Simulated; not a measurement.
This input was run:

```yaml
crystal:
  lattice:
    - [0.0, 2.7255, 2.7255]
    - [2.7255, 0.0, 2.7255]
    - [2.7255, 2.7255, 0.0]
  atoms:
    - { symbol: P, position: [0.75, 0.75, 0.75] }
    - { symbol: Al, position: [0.0, 0.0, 0.0] }
hamiltonian:
  xc: pbe
  pseudopotentials: { kind: paw }
kpoints:
  mp_grid: { grid: [8, 8, 8] }
  band_path:
    path:
      - [[0.0, 0.0, 0.0], [0.5, 0.0, 0.5], [0.5, 0.25, 0.75], [0.375, 0.375, 0.75], [0.0, 0.0, 0.0], [0.5, 0.5, 0.5], [0.625, 0.25, 0.625], [0.5, 0.25, 0.75], [0.5, 0.5, 0.5], [0.375, 0.375, 0.75]]
      - [[0.625, 0.25, 0.625], [0.5, 0.0, 0.5]]
    npoints: 14
scf:
  occupations: { method: fermi_dirac, width: 0.05 }
  n_extra_bands: 6
output:
  forces: true
  stress: true
  eigenvalues: true
  fatbands: false
  write_density: true
  write_potential: true
  elf: true
  volumetric_format: npy
```

System: zincblende AlP, space group F-43m (No. 216), 2 atoms in the primitive cell.

Method: PBE, built-in PAW, no spin polarisation, no spin-orbit coupling, 8×8×8 k mesh, 420 eV cutoff, Fermi-Dirac smearing of 0.05 eV.

Predict the main features of the band structure and density of states. The path is Γ–X–W–K–Γ–L–U–W–L–K|U–X.

The bands leave a gap. The gap along this path is 1.57 eV and indirect, from the valence-band top at Γ to the conduction-band bottom at X; the smallest direct gap is 3.35 eV, at Γ. Three bands meet at the valence-band top at Γ: it is triply degenerate (spin aside). The top valence band spans 2.8 eV and the lowest conduction band 2.8 eV. The direct gaps are 3.35 eV at Γ, 3.60 eV at L and 3.68 eV at X.

LDA, GGA and most meta-GGA functionals understate gaps.

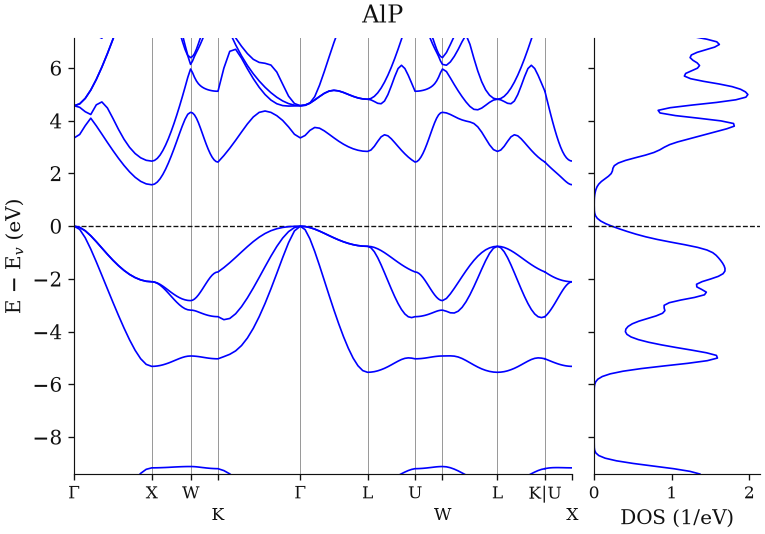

Band structure and density of states. Energies are counted from the top of the valence band. The DOS curve is built from the levels of the k mesh with Gaussians 0.55 eV wide, which also blur the band edges; ripples of that width can come from the mesh.

Timing: a run of the PBE band structure behind this (2 atoms in its input) took 2.6 s of wall time on one thread of Intel Xeon at 2.3 GHz, with a peak memory of 0.33 GiB. Command: `dft run input.yaml --threads 1 --pin off --max-ram 3584MiB --backend cpu --events-out ev --progress --plain --runs-dir out`. The host was shared with other jobs. The program was a development build.
